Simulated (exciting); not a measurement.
The exciting input:

```xml
<input>
  <title>Sb</title>
  <structure speciespath="./" tshift="false" cartesian="true">
    <crystal scale="6.634410462">
      <basevect>-0.449057107273 0.449057107273 0.772460632540</basevect>
      <basevect>0.449057107273 -0.449057107273 0.772460632540</basevect>
      <basevect>0.449057107273 0.449057107273 -0.772460632540</basevect>
    </crystal>
    <species speciesfile="Sb.xml" rmt="2.3">
      <atom coord="0.000000000000 0.000000000000 0.000000000000" bfcmt="0 0 -8"/>
    </species>
  </structure>
  <groundstate do="fromscratch" ngridk="10 10 10" rgkmax="8" gmaxvr="14" lmaxapw="10" lmaxmat="10" lmaxvr="8" xctype="GGA_PBE_SOL" stype="Fermi Dirac" swidth="0.00183747" nempty="16" ValenceRelativity="iora*" epsengy="1e-05" epspot="1e-05" maxscl="90" outputlevel="normal">
    <spin reducebf="0.5"/>
  </groundstate>
  <properties>
    <bandstructure>
      <plot1d>
        <path steps="120">
          <point coord="0 0 0" label="G"/>
          <point coord="0 0 0.5" label="X"/>
          <point coord="-0.1689742169 0.1689742169 0.5" label="Y"/>
          <point coord="-0.3344871084 0.3344871084 0.3344871084" label="S"/>
          <point coord="0 0 0" label="G"/>
          <point coord="0.5 0.5 -0.5" label="Z"/>
          <point coord="0.3344871084 0.6655128916 -0.3344871084" label="S1"/>
          <point coord="0 0.5 0" label="N"/>
          <point coord="0.25 0.25 0.25" label="P"/>
          <point coord="0.5 0.5 -0.1689742169" label="Y1"/>
          <point coord="0.5 0.5 -0.5" label="Z" breakafter="true"/>
          <point coord="0 0 0.5" label="X"/>
          <point coord="0.25 0.25 0.25" label="P"/>
        </path>
      </plot1d>
    </bandstructure>
    <dos nwdos="300" winddos="-0.6 0.5" inttype="tetra" ngrdos="100" nsmdos="1"/>
  </properties>
</input>
```

System: Sb, space group I4/mmm (No. 139), 1 atom in the primitive cell.

Method: PBEsol, all-electron LAPW+lo, shipped species files, valence relativity iora*, collinear spin, ferromagnetic start that ends with little or no moment, no spin-orbit coupling, 10×10×10 k mesh, Fermi-Dirac smearing of 0.05 eV (exciting sodium).

What does the calculation give for the electronic structure? The path is Γ–X–Y–Σ–Γ–Z–Σ1–N–P–Y1–Z|X–P.

A metal: 3 bands cross the Fermi level along this path. Bands cross the Fermi level on every line of the path. The density of states at the Fermi level is about 0.7 per eV and cell (mean within 0.25 eV).

Spin-orbit coupling is left out, which matters for Sb. The k mesh is thin for a metal, so its Fermi level is uncertain by some hundredths of an eV. This isn't the form of Sb at room conditions, which is rhombohedral. The k mesh is thin for a density of states, so fine features aren't converged. Bands are joined in order of energy, so crossings between the computed points show as kinks or gaps. In reduced coordinates of the cell that was run, X is (0, 0, 0.5), Y is (−0.169, 0.169, 0.5), Σ is (−0.334, 0.334, 0.334), Z is (0.5, 0.5, −0.5), Σ1 is (0.334, 0.666, −0.334), N is (0, 0.5, 0), P is (0.25, 0.25, 0.25) and Y1 is (0.5, 0.5, −0.169).

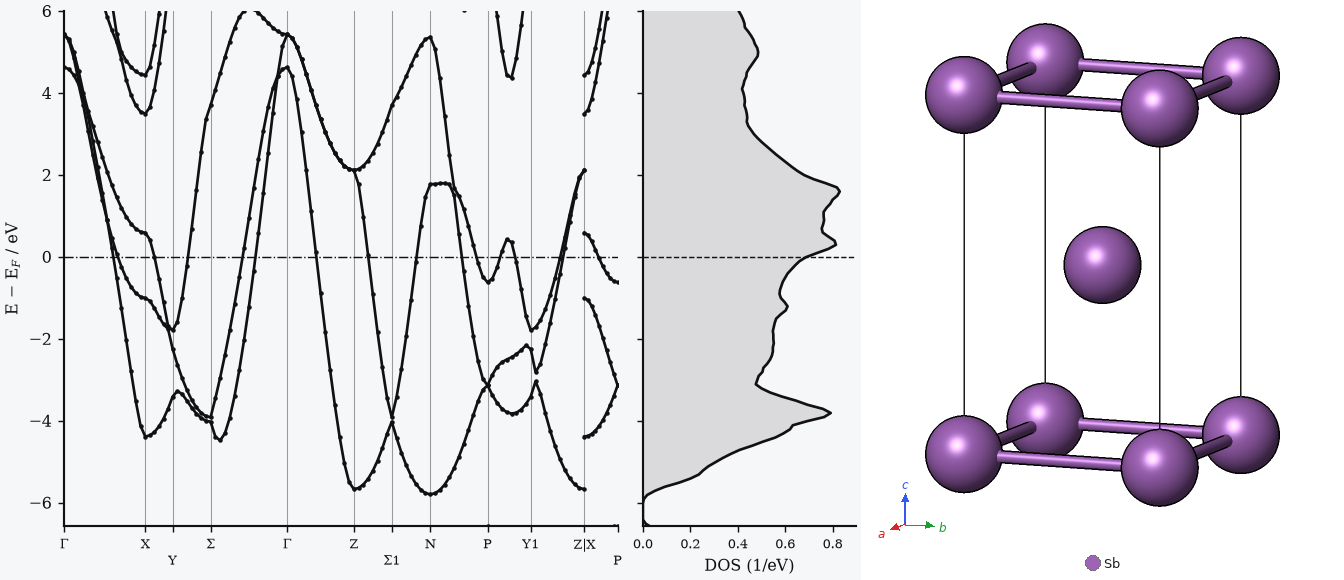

Band structure and density of states, beside the structure. Energies are counted from the Fermi level.

Timing: the PBEsol band structure behind this took 2.7 min of wall time on one thread of AMD EPYC 7R43 (Zen 3). Command: `OMP_NUM_THREADS=1 exciting_smp`. The host was shared, so the time is rough.
